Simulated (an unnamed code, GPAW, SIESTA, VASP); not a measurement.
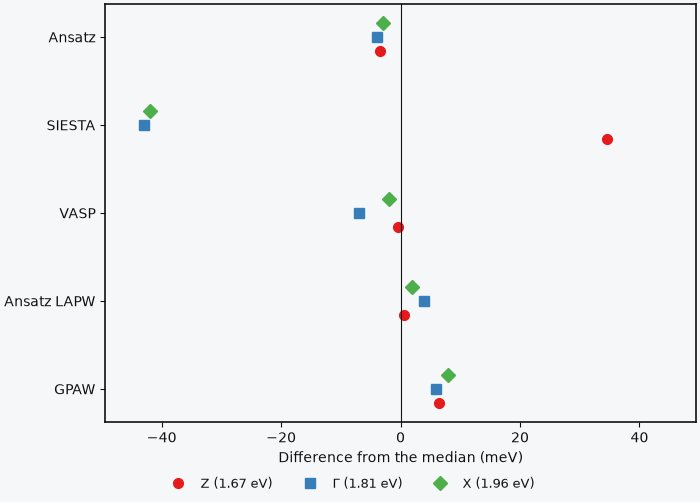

Lowest conduction level at each named k point, counted from the valence-band top at Γ, for GeSe₂, space group I-42d (No. 122), 6 atoms in the primitive cell; a = 5.937 Å, c = 9.571 Å (tetragonal axes). Five runs by four programs used PBE (no spin polarisation, no spin-orbit coupling) on the same cell and 6×6×6 k mesh. The plot shows each result less the median of the plane-wave and all-electron runs, which the legend gives. In reduced coordinates of the cell that was run, Z is (0.5, 0.5, −0.5) and X is (0.5, −0.5, 0).

### How well do the programs agree?

The plane-wave and all-electron programs (unnamed code, unnamed-code LAPW, GPAW and VASP) agree within 13 meV at these points; their potentials differ as well, also in the shells treated as valence. SIESTA departs by up to −43 meV (at Γ).

| program | kind | valence electrons | Z (eV) | Γ (eV) | X (eV) |
| --- | --- | --- | --- | --- | --- |
| GPAW | plane waves | 32 | 1.674 | 1.820 | 1.968 |
| unnamed-code LAPW | all-electron | – | 1.668 | 1.818 | 1.962 |
| VASP | plane waves | 52 | 1.667 | 1.807 | 1.958 |
| SIESTA | local basis | 92 | 1.702 | 1.771 | 1.918 |
| unnamed code | plane waves | 92 | 1.664 | 1.810 | 1.957 |

Settings. GPAW PAW data sets (gpaw-data 1.2.1), 600 eV cutoff, Fermi-Dirac smearing of 0.05 eV (GPAW 26.7.0). all-electron LAPW, Fermi-Dirac smearing of 0.05 eV (unnamed code). VASP PAW PBE potentials, release 64 (Se, Ge_d), 520 eV cutoff, Fermi-Dirac smearing of 0.05 eV (VASP 6.6.1). PseudoDojo 0.4 standard (PBE files), Fermi-Dirac smearing of 0.05 eV (SIESTA 5.4.2). Unnamed-code PAW, 420 eV cutoff, Fermi-Dirac smearing of 0.05 eV (unnamed code).

Spin-orbit coupling is left out, which matters for Se and Ge. LDA, GGA and most meta-GGA functionals understate gaps. The cell comes from a database of computed structures, and whether it is the stable form of this composition wasn't checked. SIESTA: the basis of atomic orbitals isn't converged, which shifts gaps and empty levels.

Wall time of the runs with 6 atoms in the input: PBE single point in the unnamed code (2 runs), 13 to 98 s each on 2 to 4 threads. The times give a sense of scale. The hosts were shared with other jobs. The unnamed code was a development build.
